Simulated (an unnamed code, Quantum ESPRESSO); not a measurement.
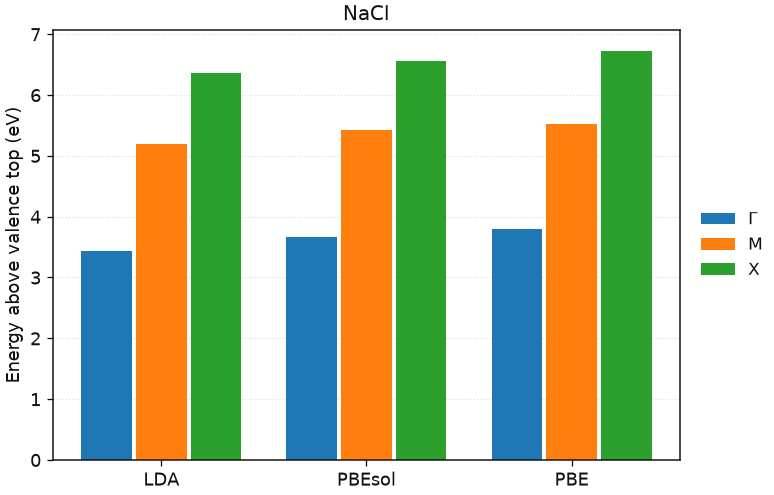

Lowest conduction level at each named k point, counted from the valence-band top at M, by several methods on one cell of CsCl-type NaCl, space group Pm-3m (No. 221), 2 atoms in the cell; cubic a = 3.571 Å. All runs are without spin-orbit coupling and carry no moments.

```csv
method,program,Γ (eV),M (eV),X (eV)
LDA,Quantum ESPRESSO,3.43,5.20,6.36
PBEsol,unnamed-code LAPW,3.67,5.42,6.56
PBE,unnamed-code LAPW,3.79,5.52,6.73
```

### One method is left out: r2SCAN. Predict its row. It was run as: r2SCAN, all-electron LAPW, 8×8×8 k mesh, Fermi-Dirac smearing of 0.05 eV (unnamed code).

A meta-GGA of this kind opens the gap over the LDA and GGA values shown, the highest of which is 3.79 eV (PBE) at Γ. r2SCAN gives 4.58 eV at Γ, 6.22 eV at M and 7.48 eV at X, which is +0.79 eV from PBE at Γ.

### Does r2SCAN shift these levels rigidly from PBE?

The shifts are +0.79 eV at Γ, +0.70 eV at M and +0.75 eV at X, and at points that aren't plotted +0.60 eV (R): over the named points that both runs hold, a spread of 0.19 eV on a mean of 0.71 eV, so one shift describes them only roughly.

### How do the methods rank at Γ?

From low to high: LDA 3.43, PBEsol 3.67, PBE 3.79, r2SCAN 4.58 eV.

Settings. LDA: PseudoDojo 0.4.1 SR LDA standard, 8×8×8 k mesh, 1197 eV cutoff, Fermi-Dirac smearing of 0.05 eV (Quantum ESPRESSO 7.5). PBEsol: all-electron LAPW, 8×8×8 k mesh, Fermi-Dirac smearing of 0.05 eV (unnamed code). PBE: all-electron LAPW, 8×8×8 k mesh, Fermi-Dirac smearing of 0.05 eV (unnamed code).

These are four of the 8 methods that were run on this cell. Runs that lie over 0.07 eV from the median of the programs for their method weren't drawn. The runs come from different programs, which adds differences of its own. LDA, GGA and most meta-GGA functionals understate gaps. The usual form of NaCl is rocksalt.

Wall times with 2 atoms in the input: PBE single point in the unnamed code, 4.4 s; r2SCAN single point in the unnamed code, 4.5 s; PBEsol single point in the unnamed code, 5.7 s. They ran on one thread of various Arm Neoverse and Intel Xeon processors. The times give a sense of scale, and aren't a controlled comparison. The hosts were shared, and the unnamed code was a development build.
